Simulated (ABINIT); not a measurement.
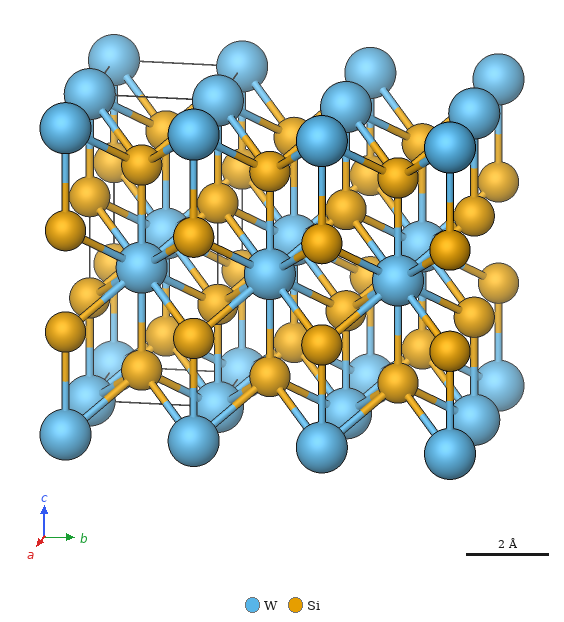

Figure 1. The structure as given in the input (ball-and-stick view of the cell 2 times as large as that of the calculation, set on its symmetry axes, repeated 2 × 3 × 1, seen slightly off an axis). An atom can appear more than once, as a periodic image.

Run report: WSi$_{2}$, geometry relaxation (part 1 of 3)

WSi$_{2}$ (3 atoms in the cell), computed with Kohn-Sham DFT of a periodic cell, PBEsol, JTH PAW PBE v2.0, no spin polarisation (ABINIT 10.8.3).

The structure derives from an entry of the Crystallography Open Database.

### The program's output
```
.Version 10.8.3 of ABINIT
 Symmetries : space group I4/m m m (#139); Bravais tI (body-center tetrag.)
================================================================================
 Values of the parameters that define the memory need of the present run
     intxc =       0    ionmov =       2      iscf =      17    lmnmax =      18
     lnmax =       6     mgfft =      36  mpssoang =       3    mqgrid =    3001
     natom =       3  nloc_mem =       2    nspden =       1   nspinor =       1
    nsppol =       1      nsym =      16    n1xccc =       1    ntypat =       2
    occopt =       3   xclevel =       2
       mpw =        1076          nfft =       46656          nkpt =         163
 PAW method is used; the additional fine FFT grid is defined by:
   mgfftf=        48    nfftf =    110592
================================================================================
================================================================================

--------------------------------------------------------------------------------
------------- Echo of variables that govern the present computation ------------
--------------------------------------------------------------------------------
 -outvars: echo values of preprocessed input variables --------
            acell      1.8897261259E+00  1.8897261259E+00  1.8897261259E+00 Bohr
              amu      1.83850000E+02  2.80855000E+01
          chkprim           0
      chksymtnons           0
          dilatmx      1.08000000E+00
             ecut      1.60000000E+01 Hartree
           ecutsm      5.00000000E-01 Hartree
           ionmov           2
                       outvar_i_n : Printing only first  50 k-points.
              ixc     -116133
                       outvar_i_n : Printing only first  50 k-points.
         kptrlatt       12    0    0      0   12    0      0    0   12
          kptrlen      7.28784219E+01
            natom           3
            nband          15
            ngfft          36      36      36
          ngfftdg          48      48      48
             nkpt         163
            nstep         100
             nsym          16
            ntime          60
           ntypat           2
                       prtocc : prtvol=0, do not print more k-points.
           occopt           3
          optcell           2
        pawecutdg      3.20000000E+01 Hartree
         pawxcdev           0
           prtden           0
        prtebands           0
           prteig           0
            prtwf           0
            rprim     -1.6069000000E+00  1.6069000000E+00  3.9149500000E+00
                       1.6069000000E+00 -1.6069000000E+00  3.9149500000E+00
                       1.6069000000E+00  1.6069000000E+00 -3.9149500000E+00
          spgroup         139
           tolmxf      2.00000000E-04
           tolsym      1.00000000E-06
           tolvrs      1.00000000E-09
           tsmear      1.83746611E-03 Hartree
            typat      1  2  2
           useylm           1
                       outvars : Printing only first  50 k-points.
           xangst      0.0000000000E+00  0.0000000000E+00  0.0000000000E+00
                      -3.8735518488E-17 -5.8426343193E-17  5.2092324700E+00
                      -3.4285571006E-17 -1.4594746301E-17  2.6206675300E+00
            xcart      0.0000000000E+00  0.0000000000E+00  0.0000000000E+00
                      -7.3199521287E-17 -1.1040978717E-16  9.8440226945E+00
                      -6.4790339272E-17 -2.7580073386E-17  4.9523438988E+00
             xred      0.0000000000E+00  0.0000000000E+00  0.0000000000E+00
                       6.6530000000E-01  6.6530000000E-01 -3.0232703243E-17
                       3.3470000000E-01  3.3470000000E-01 -1.5209508155E-17
            znucl       74.00000   14.00000

================================================================================

 chkinp: Checking input parameters for consistency.

================================================================================
== DATASET  1 ==================================================================

--- !DatasetInfo
iteration_state: {dtset: 1, }
dimensions: {natom: 3, nkpt: 163, mband: 15, nsppol: 1, nspinor: 1, nspden: 1, mpw: 1076, }
cutoff_energies: {ecut:  16.0, pawecutdg:  32.0, }
electrons: {nelect:   2.20000000E+01, charge:   0.00000000E+00, occopt:   3.00000000E+00, tsmear:   1.83746611E-03, }
meta: {optdriver: 0, ionmov: 2, optcell: 2, iscf: 17, paral_kgb: 0, }
...

 Real(R)+Recip(G) space primitive vectors, cartesian coordinates (Bohr,Bohr^-1):
 R(1)= -3.0366009  3.0366009  7.3981833  G(1)=  0.0000000  0.1646578  0.0675842
 R(2)=  3.0366009 -3.0366009  7.3981833  G(2)=  0.1646578  0.0000000  0.0675842
 R(3)=  3.0366009  3.0366009 -7.3981833  G(3)=  0.1646578  0.1646578  0.0000000
 Unit cell volume ucvol=  2.7287297E+02 bohr^3
 Angles (23,13,12)=  1.38415317E+02  1.38415317E+02  6.02675125E+01 degrees

 Coarse grid specifications (used for wave-functions):

 getcut: wavevector=  0.0000  0.0000  0.0000  ngfft=  36  36  36
         ecut(hartree)=     18.662   => boxcut(ratio)=   2.16741

 Fine grid specifications (used for densities):

 getcut: wavevector=  0.0000  0.0000  0.0000  ngfft=  48  48  48
         ecut(hartree)=     37.325   => boxcut(ratio)=   2.04033

--- Pseudopotential description ------------------------------------------------
- pspini: atom type   1  psp file is ./W.GGA_PBE-JTH.xml
 Pseudopotential format is: paw10
 basis_size (lnmax)=  6 (lmn_size= 18), orbitals=   0   0   1   1   2   2
 Spheres core radius: rc_sph= 2.41188978
 Shapefunction is BESSEL type: shapef(r,l)=aa(1,l)*jl(q(1,l)*r)+aa(2,l)*jl(q(2,l)*r)
 Radius for shape functions =  2.10354610
 Compensation charge density is not taken into account in XC energy/potential

- pspini: atom type   2  psp file is ./Si.GGA_PBE-JTH.xml
 Pseudopotential format is: paw10
 basis_size (lnmax)=  4 (lmn_size=  8), orbitals=   0   0   1   1
 Spheres core radius: rc_sph= 1.90944987
 Shapefunction is BESSEL type: shapef(r,l)=aa(1,l)*jl(q(1,l)*r)+aa(2,l)*jl(q(2,l)*r)
 Radius for shape functions =  1.60149249
 Compensation charge density is not taken into account in XC energy/potential

   1.24381609E+03                                ecore*ucvol(ha*bohr**3)
--------------------------------------------------------------------------------

================================================================================

=== [ionmov= 2] Broyden-Fletcher-Goldfarb-Shanno method (forces)
================================================================================

--- Iteration: ( 1/60) Internal Cycle: (1/1)
--------------------------------------------------------------------------------

---SELF-CONSISTENT-FIELD CONVERGENCE--------------------------------------------

--- !BeginCycle
iteration_state: {dtset: 1, itime: 1, icycle: 1, }
solver: {iscf: 17, nstep: 100, nline: 4, wfoptalg: 10, }
tolerances: {tolvrs: 1.00E-09, }
...

     iter   Etot(hartree)      deltaE(h)  residm     nres2
 ETOT  1  -74.980992452001    -7.498E+01 8.132E+00 7.537E+00
 ETOT  2  -77.117949669327    -2.137E+00 4.697E-02 6.160E+00
 ETOT  3  -77.108562742582     9.387E-03 3.402E-02 1.707E+00
 ETOT  4  -77.105759040640     2.804E-03 6.280E-03 2.422E-01
 ETOT  5  -77.105910427894    -1.514E-04 5.378E-03 8.231E-03
 ETOT  6  -77.106509425125    -5.990E-04 2.249E-03 1.298E-02
 ETOT  7  -77.106690908287    -1.815E-04 7.355E-04 2.501E-04
 ETOT  8  -77.106774186293    -8.328E-05 6.708E-04 2.852E-03
 ETOT  9  -77.106802672340    -2.849E-05 2.863E-04 4.047E-05
 ETOT 10  -77.106820884231    -1.821E-05 2.484E-04 2.572E-04
 ETOT 11  -77.106828138498    -7.254E-06 1.127E-04 4.055E-05
 ETOT 12  -77.106831934270    -3.796E-06 8.341E-05 9.261E-06
 ETOT 13  -77.106834195850    -2.262E-06 9.614E-05 7.722E-07
 ETOT 14  -77.106835618641    -1.423E-06 8.790E-05 4.516E-06
 ETOT 15  -77.106836507518    -8.889E-07 7.735E-05 5.279E-07
 ETOT 16  -77.106837093592    -5.861E-07 1.019E-04 4.296E-07
 ETOT 17  -77.106837477252    -3.837E-07 8.669E-05 4.482E-07
 ETOT 18  -77.106837731408    -2.542E-07 1.104E-04 2.465E-07
 ETOT 19  -77.106837901082    -1.697E-07 9.091E-05 5.392E-08
 ETOT 20  -77.106838015395    -1.143E-07 1.108E-04 9.875E-09
 ETOT 21  -77.106838092459    -7.706E-08 8.877E-05 4.407E-08
 ETOT 22  -77.106838144597    -5.214E-08 1.035E-04 1.615E-08
 ETOT 23  -77.106838180005    -3.541E-08 8.102E-05 4.036E-08
 ETOT 24  -77.106838204110    -2.410E-08 9.030E-05 2.148E-08
 ETOT 25  -77.106838220585    -1.648E-08 6.960E-05 6.398E-08
 ETOT 26  -77.106838231824    -1.124E-08 7.436E-05 3.809E-08
 ETOT 27  -77.106838239501    -7.677E-09 5.673E-05 3.380E-08
 ETOT 28  -77.106838244763    -5.262E-09 5.835E-05 1.292E-08
 ETOT 29  -77.106838248394    -3.631E-09 4.606E-05 1.761E-08
 ETOT 30  -77.106838250878    -2.485E-09 4.401E-05 5.401E-09
 ETOT 31  -77.106838252598    -1.719E-09 3.885E-05 5.951E-09
 ETOT 32  -77.106838253790    -1.193E-09 3.176E-05 8.552E-09
 ETOT 33  -77.106838254601    -8.106E-10 3.191E-05 4.420E-09
 ETOT 34  -77.106838255165    -5.638E-10 2.181E-05 2.754E-09
 ETOT 35  -77.106838255555    -3.899E-10 2.564E-05 3.202E-09
 ETOT 36  -77.106838255824    -2.690E-10 1.532E-05 1.847E-09
 ETOT 37  -77.106838256010    -1.861E-10 2.025E-05 9.933E-10

 At SCF step   37       nres2   =  9.93E-10 < tolvrs=  1.00E-09 =>converged.

 Cartesian components of stress tensor (hartree/bohr^3)
  sigma(1 1)=  6.48695098E-05  sigma(3 2)=  0.00000000E+00
  sigma(2 2)=  6.48695098E-05  sigma(3 1)=  0.00000000E+00
  sigma(3 3)=  4.45367057E-05  sigma(2 1)=  0.00000000E+00

--- !ResultsGS
iteration_state: {dtset: 1, itime: 1, icycle: 1, }
comment   : Summary of ground state results
lattice_vectors:
- [ -3.0366009,   3.0366009,   7.3981833, ]
- [  3.0366009,  -3.0366009,   7.3981833, ]
- [  3.0366009,   3.0366009,  -7.3981833, ]
lattice_lengths: [   8.55424,    8.55424,    8.55424, ]
lattice_angles: [138.415, 138.415,  60.268, ] # degrees, (23, 13, 12)
lattice_volume:   2.7287297E+02
convergence: {deltae: -1.861E-10, res2:  9.933E-10, residm:  2.025E-05, diffor: null, }
etotal    :  -7.71068383E+01
entropy   :   0.00000000E+00
fermie    :   3.93547300E-01
cartesian_stress_tensor: # hartree/bohr^3
- [  6.48695098E-05,   0.00000000E+00,   0.00000000E+00, ]
- [  0.00000000E+00,   6.48695098E-05,   0.00000000E+00, ]
- [  0.00000000E+00,   0.00000000E+00,   4.45367057E-05, ]
pressure_GPa:  -1.7091E+00
xred      :
- [  0.0000E+00,   0.0000E+00,   0.0000E+00,  W]
- [  6.6530E-01,   6.6530E-01,  -3.0233E-17, Si]
- [  3.3470E-01,   3.3470E-01,  -1.5210E-17, Si]
cartesian_forces: # hartree/bohr
- [ -0.00000000E+00,  -0.00000000E+00,  -0.00000000E+00, ]
- [ -3.74231005E-20,  -3.74231005E-20,   5.36380991E-04, ]
- [  3.74231005E-20,   3.74231005E-20,  -5.36380991E-04, ]
force_length_stats: {min:   0.00000000E+00, max:   5.36380991E-04, mean:   3.57587327E-04, }
...

 Integrated electronic density in atomic spheres:
 ------------------------------------------------
 Atom  Sphere_radius  Integrated_density
    1        2.41189         11.87134927
    2        1.90945          1.56274691
    3        1.90945          1.56274691

---OUTPUT-----------------------------------------------------------------------

 Cartesian coordinates (xcart) [bohr]
  0.00000000000000E+00  0.00000000000000E+00  0.00000000000000E+00
 -7.31995212873840E-17 -1.10409787173139E-16  9.84402269448613E+00
 -6.47903392721556E-17 -2.75800733864002E-17  4.95234389875922E+00
 Reduced coordinates (xred)
  0.00000000000000E+00  0.00000000000000E+00  0.00000000000000E+00
  6.65300000000000E-01  6.65300000000000E-01 -3.02327032425952E-17
  3.34700000000000E-01  3.34700000000000E-01 -1.52095081546620E-17
 Cartesian forces (fcart) [Ha/bohr]; max,rms= 5.36381E-04 2.52852E-04 (free atoms)
 -0.00000000000000E+00 -0.00000000000000E+00 -0.00000000000000E+00
 -3.74231004852289E-20 -3.74231004852289E-20  5.36380990838200E-04
  3.74231004852289E-20  3.74231004852289E-20 -5.36380990838200E-04
 Gradient of E wrt nuclear positions in reduced coordinates (gred)
 -0.00000000000000E+00 -0.00000000000000E+00 -0.00000000000000E+00
 -3.96824488704509E-03 -3.96824488704509E-03  3.96824488704509E-03
  3.96824488704509E-03  3.96824488704509E-03 -3.96824488704509E-03
 Scale of Primitive Cell (acell) [bohr]
  1.88972612590778E+00  1.88972612590778E+00  1.88972612590778E+00
 Real space primitive translations (rprimd) [bohr]
 -3.03660091172122E+00  3.03660091172122E+00  7.39818329662267E+00
  3.03660091172122E+00 -3.03660091172122E+00  7.39818329662267E+00
  3.03660091172122E+00  3.03660091172122E+00 -7.39818329662267E+00
 Unitary Cell Volume (ucvol) [Bohr^3]=  2.72872967984757E+02
 Angles (23,13,12)= [degrees]
  1.38415317391385E+02  1.38415317391385E+02  6.02675125448745E+01
 Lengths [Bohr]
  8.55423908273313E+00  8.55423908273313E+00  8.55423908273313E+00
 Stress tensor in cartesian coordinates (strten) [Ha/bohr^3]
  6.48695098412408E-05  0.00000000000000E+00  0.00000000000000E+00
  0.00000000000000E+00  6.48695098412339E-05  0.00000000000000E+00
  0.00000000000000E+00  0.00000000000000E+00  4.45367057194807E-05
 Total energy (etotal) [Ha]= -7.71068382560098E+01

--- Iteration: ( 2/60) Internal Cycle: (1/1)
```

Command: `abinit run.abi > log 2>&1`.
